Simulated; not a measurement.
System: In2SbAs.

Input file:

```
crystal:
  lattice:
    - [2.2288688955, 1.2868380568, 7.2907055008]
    - [-2.2288688955, 1.2868380568, 7.2907055008]
    - [0.0, -2.5736761136, 7.2907055008]
  atoms:
    - { symbol: In, position: [0.9950511782, 0.9950511782, 0.9950511782] }
    - { symbol: In, position: [0.5046876834, 0.5046876834, 0.5046876834] }
    - { symbol: Sb, position: [0.3756935037, 0.3756935037, 0.3756935037] }
    - { symbol: As, position: [0.8745676348, 0.8745676348, 0.8745676348] }
basis:
  ecutwfc: 420
kpoints:
  mp_grid: { grid: [12, 12, 12] }
hamiltonian:
  xc: pbesol
scf:
  occupations: { method: gaussian, width: 0.15 }
output:
  forces: true
  stress: true
  eigenvalues: true
  write_density: true
  write_potential: true
  elf: true
  volumetric_format: npy
```

Launched as:

```sh
dft run input.yaml --threads 2 --pin off --max-ram 5120MiB --backend cpu --events-out ev --progress --plain --runs-dir out
```

Below, planes, directions and counts refer to the conventional cell (a = 4.46 Å, b = 4.46 Å, c = 21.87 Å, α = 90.00°, β = 90.00°, γ = 120.00°).

Space group R3m; a structure from a database of computed crystals, not necessarily the ambient phase.

Level of theory: DFT PBEsol, scalar-relativistic, plane waves, PAW.

**What can the converged valence pseudo-density and electron localisation function tell about the bonding?**

In–As (2.64 Å): ρ is about 0.41 e/Å³ halfway; the ELF peaks at about 0.75 between the atoms.
In–Sb (2.82 Å): ρ at the midpoint is about 0.35 e/Å³; the ELF peaks at about 0.65 between the atoms.

**Metal or insulator at this level of theory?**

It has no gap at the Fermi level in this calculation.

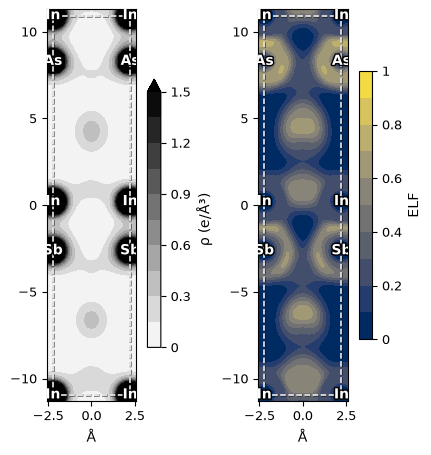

Computed valence pseudo-density and electron localisation function on the (100) plane of the conventional cell, in this order. 

Core electrons are frozen (PAW), and the valence fields are smoothed inside the atomic spheres.

Time and hardware: the PBEsol single point behind this (4 atoms in its input) took 53 s of wall time on 2 threads of Intel Xeon Platinum 8259CL (Skylake/Cascade Lake), with a peak memory of 0.88 GiB. The host was shared with other jobs. The program was a development build.
